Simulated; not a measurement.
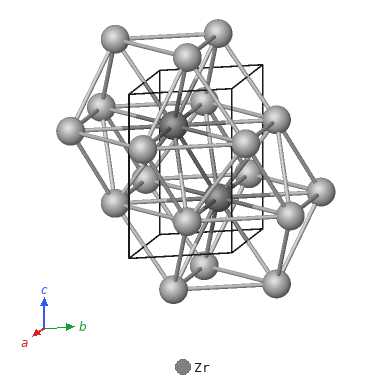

The image is a ball-and-stick drawing of a crystal, viewed slightly off an axis. The box is the conventional unit cell; atoms on or close to its faces, edges and corners are drawn wherever they repeat. Bonded atoms from the next cells complete the picture, in fainter colours.

Zr, hexagonal close-packed (Mg type), space group P6_3/mmc (No. 194), a = 3.234 Å, b = 3.234 Å, c = 5.167 Å, α = 90.00°, β = 90.00°, γ = 120.00°. Starting structure: a structure as deposited in the Crystallography Open Database. Earlier steps of the study, as a rule a relaxation of our own, may have changed the cell and positions, so they can lie some per cent off the listed ones. It was the input of a calculation with the program.

This one geometry was computed with an electronic-structure code (DFT, plane waves, PAW) at four levels of theory: PBE with spin-orbit coupling, r2SCAN, PBEsol and PBE.

**Which level gives the highest pressure at this volume, and what does that say about its equilibrium volume?**

Highest: PBE with spin-orbit coupling (0.0 GPa), r2SCAN (0.4 GPa) and PBE (0.0 GPa), which points to the largest equilibrium volume. Lowest, with the smallest volume: PBEsol (-3.7 GPa). Levels within 0.5 GPa of each other can't be told apart.

**How does the band gap change with the level of theory?**

All levels give a metal.

**Collect the results in a table.**

| level | cutoff (eV) | k-mesh of the run's cell | gap (eV) | pressure (GPa) |
| --- | --- | --- | --- | --- |
| PBE with spin-orbit coupling | 420 | 18×18×8 | metal | 0.0 |
| r2SCAN | 500 | 18×18×8 | metal | 0.4 |
| PBEsol | 420 | 18×18×8 | metal | -3.7 |
| PBE | 420 | 18×18×8 | metal | 0.0 |

Gaps are taken on the k-mesh or band path of each run.

Wall times with 2 atoms in the input: PBEsol single point, 22 s; PBE single point, 22 s; r2SCAN single point, 52 s; PBE single point with spin-orbit coupling, 58 s. They ran on one thread of Arm Neoverse V2. Launch command: `dft run input.yaml --threads 1 --pin off --max-ram 2560MiB --backend cpu --events-out ev --progress --plain --runs-dir out`. The times give a sense of scale, and aren't a controlled comparison. The hosts were shared, so the times are rough. The program was a development build.
